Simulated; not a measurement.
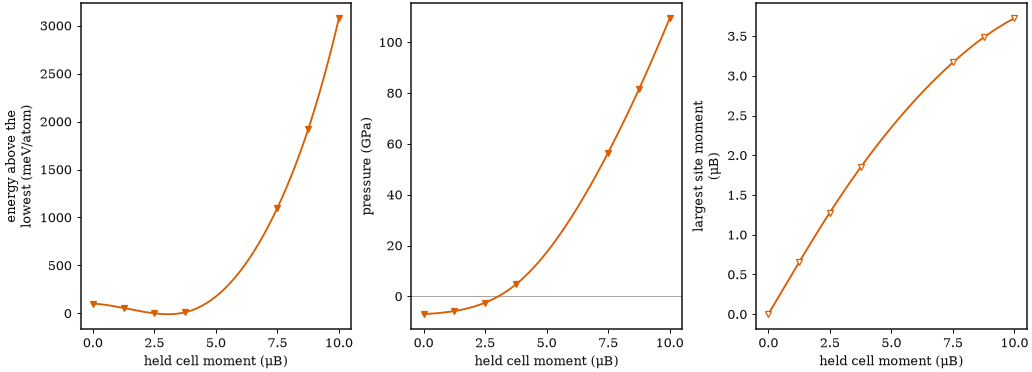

Plotted: energy above the lowest, pressure and largest site moment against held cell moment for FeB, space group Cmcm (No. 63).

Cell as given: a = 4.061 Å, b = 4.061 Å, c = 2.921 Å, α = 90.00°, β = 90.00°, γ = 138.08°; 4 atoms.

Method: fixed-spin-moment curve at fixed atoms: the total collinear moment of the cell is held, energies count from the lowest point of the curve, pressure is positive in compression; plane-wave DFT of a periodic cell. Level: PBE, collinear spin.

- cell charge: 0 e
- exact exchange fraction: 0
- potentials: PAW default
- wave cutoff: 420 eV
- k mesh: 16x16x14
- occupation rule: Gaussian
- occupation width: 0.1 eV

At which held cell moment is the energy above the lowest least?

The lowest computed point is at held cell moment 2.50 μB (0 meV/atom).

Read off the course of the pressure.

It rises from −7 GPa at held cell moment 0.00 μB to 109 GPa at 10.00 μB, and changes sign near 2.9 μB.

Limits of the calculation: one run started without moments.

The computed values:

```csv
held cell moment (μB),energy above the lowest (meV/atom),pressure (GPa),largest site moment (μB)
0.00,101,-7,0.000
1.25,56,-6,0.653
2.50,0,-2,1.279
3.75,11,5,1.847
7.50,1100,57,3.168
8.75,1918,81,3.483
10.00,3077,109,3.724
```

Time and hardware: 7 timed runs behind this (PBE single point; inputs of 4 atoms) took 30 to 85 s of wall time each (median 76 s), on one thread of Arm Neoverse V1. Launch command: `dft run input.yaml --threads 1 --pin off --max-ram 2560MiB --backend cpu --events-out ev --progress --plain --runs-dir out`. The hosts were shared, and the program was a development build.
